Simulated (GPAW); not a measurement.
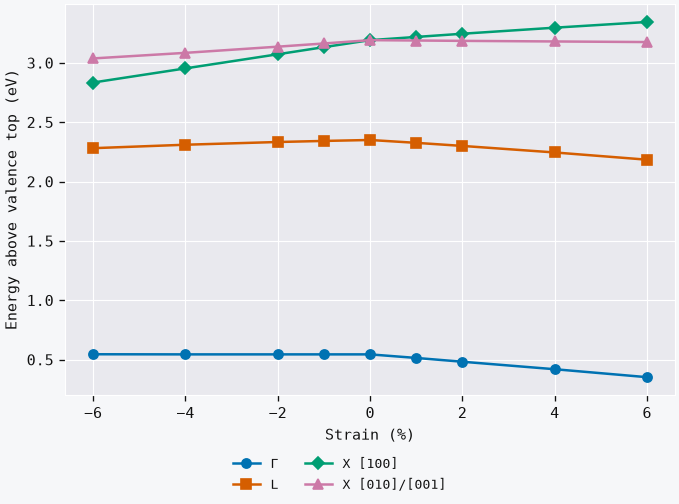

Lowest conduction level at each named k point, counted from the valence-band top at Γ.

System: zincblende CdSe, space group F-43m (No. 216), 2 atoms in the primitive cell; unstrained, cubic a = 6.141 Å. The cell is strained along x by the value listed, with the other lengths fixed. The atoms keep their fractional positions. Points keep the names of the unstrained cell; those that the strain makes unlike carry their directions on the cubic axes x, y, z. Level of theory: PBE, GPAW PAW data sets (gpaw-data 1.2.1), no spin polarisation, no spin-orbit coupling, 8×8×8 k mesh, 600 eV cutoff, Fermi-Dirac smearing of 0.05 eV; code GPAW.

Question: How does the strain split the X points of the conduction band?

Answer: Unstrained, the X points are equivalent. At −6 % the lowest conduction level is 2.83 eV at X [100] and 3.04 eV at X [010]/[001] above the valence top, a splitting of 0.20 eV, or 34 meV for each 1 % of strain on average.

Question: Which of these conduction levels is lowest, and does that change?

Answer: The lowest is the one at Γ, over the whole range, so among these points the gap stays direct.

The values:
| strain | Γ (eV) | L (eV) | X [100] (eV) | X [010]/[001] (eV) |
| --- | --- | --- | --- | --- |
| −6 % | 0.54 | 2.28 | 2.83 | 3.04 |
| −4 % | 0.54 | 2.31 | 2.95 | 3.08 |
| −2 % | 0.54 | 2.33 | 3.07 | 3.14 |
| −1 % | 0.54 | 2.34 | 3.13 | 3.16 |
| 0 % | 0.54 | 2.35 | 3.19 | 3.19 |
| +1 % | 0.51 | 2.33 | 3.22 | 3.19 |
| +2 % | 0.48 | 2.30 | 3.25 | 3.19 |
| +4 % | 0.42 | 2.25 | 3.30 | 3.18 |
| +6 % | 0.35 | 2.18 | 3.34 | 3.17 |

The strain splits the threefold valence top at Γ, and levels count from its highest part. Spin-orbit coupling is left out, which matters for Se. LDA, GGA and most meta-GGA functionals understate gaps. The usual form of CdSe is wurtzite, though both occur.

Run times: 9 timed runs behind this (PBE band structure; inputs of 2 atoms) took 46 to 91 s of wall time each (median 61 s), on one thread of Arm Neoverse V1. The hosts were shared, so the times are rough.
